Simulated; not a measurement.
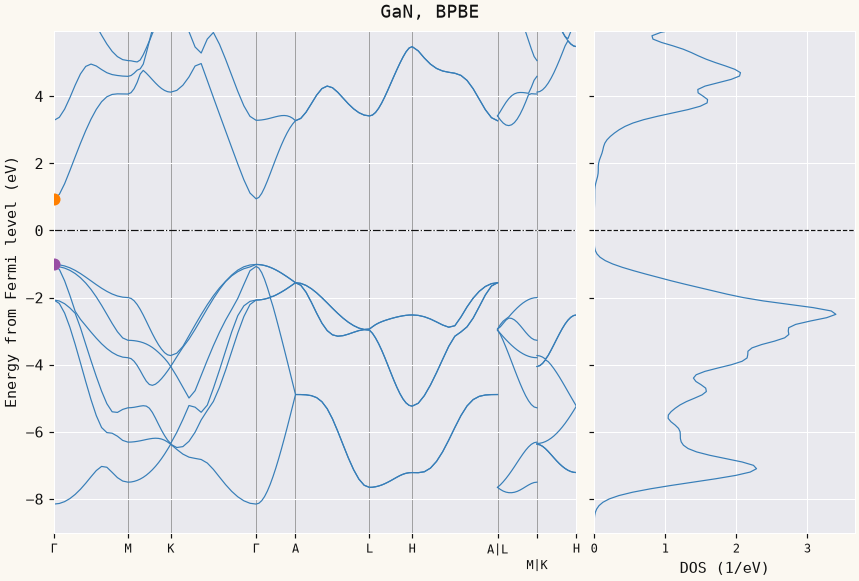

Band structure and density of states of wurtzite GaN, space group P6_3mc, 4 atoms in the cell (a = 3.180 Å, c = 5.166 Å (hexagonal axes)). Method: BPBE, built-in PAW, no spin polarisation, no spin-orbit coupling, 10×10×5 k mesh, 420 eV cutoff, Fermi-Dirac smearing of 0.05 eV. Energies are counted from the Fermi level. The DOS curve is built from the levels of the k mesh with Gaussians 0.55 eV wide, which also blur the band edges; ripples of that width can come from the mesh.

The bands leave a gap. The gap along this path is 1.96 eV and direct: both edges lie at Γ. Two bands meet at the valence-band top at Γ: it is doubly degenerate (spin aside). The next level lies only 0.06 eV lower. The top valence band spans 2.8 eV and the lowest conduction band 4.7 eV. The direct gaps are 8.00 eV at H, 4.83 eV at A and 7.85 eV at K.

The PAW data sets were made with another functional. LDA, GGA and most meta-GGA functionals understate gaps. The cell is at 7 GPa in this functional.

Time and hardware: a run of the BPBE band structure behind this (4 atoms in its input) took 4.9 s of wall time on 2 threads of Intel Xeon 6975P-C (Granite Rapids), with a peak memory of 0.4 GiB. The host was shared, and the program was a development build.
